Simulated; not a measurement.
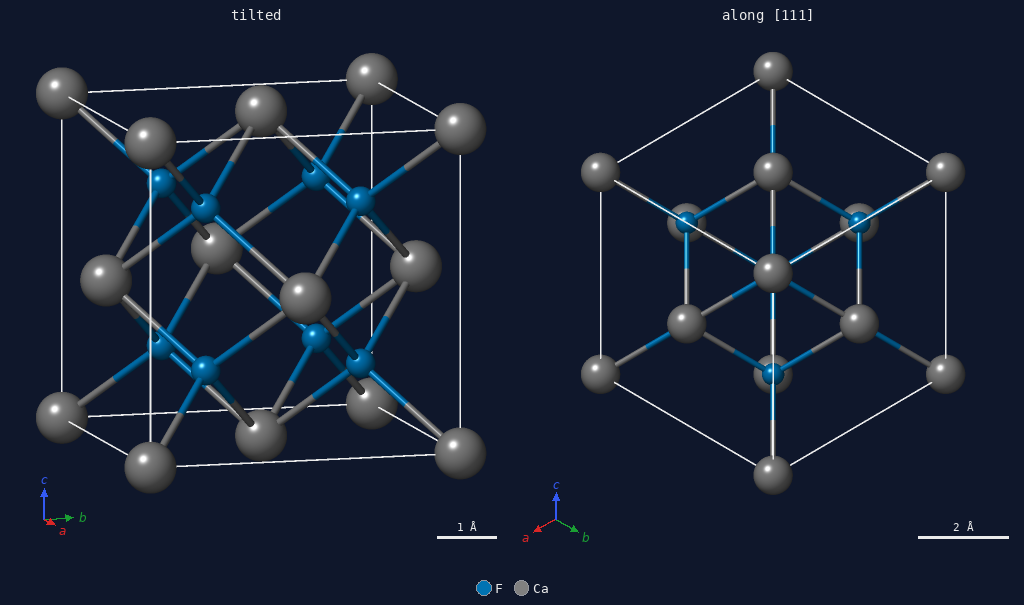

A ball-and-stick rendering, viewed slightly off an axis and along [111]. The edges of the drawn cell (a repeat of the simulation cell) are marked. Cell: a = 5.463 Å, b = 5.463 Å, c = 5.572 Å, α = 90.00°, β = 90.00°, γ = 90.00°.

Describe the crystal.

- The material is CaF₂.
- Strictly the space group is I4/mmm (No. 139, within 0.01 Å). It is a distorted form of a face-centred cubic structure, space group Fm-3m (No. 225) within 0.25 Å: fluorite (CaF₂ type).
- One cell contains 4 Ca, 8 F, 12 atoms in all.
- The coordination shell of F holds four Ca in a tetrahedral arrangement at about 2.4 Å. Around each Ca lie eight F in a cubic arrangement at about 2.4 Å.
- The bonds build a three-dimensional framework.

The cell started as a structure as deposited in the Crystallography Open Database. The cell was then strained or its atoms displaced on purpose. An electronic-structure calculation with the program was run on it.

The run behind this (3 atoms in its input) took 1.9 s of wall time on one thread of Intel Xeon 6975P-C (Granite Rapids), with a peak memory of 0.39 GiB. The host was shared with other jobs. The program was a development build.
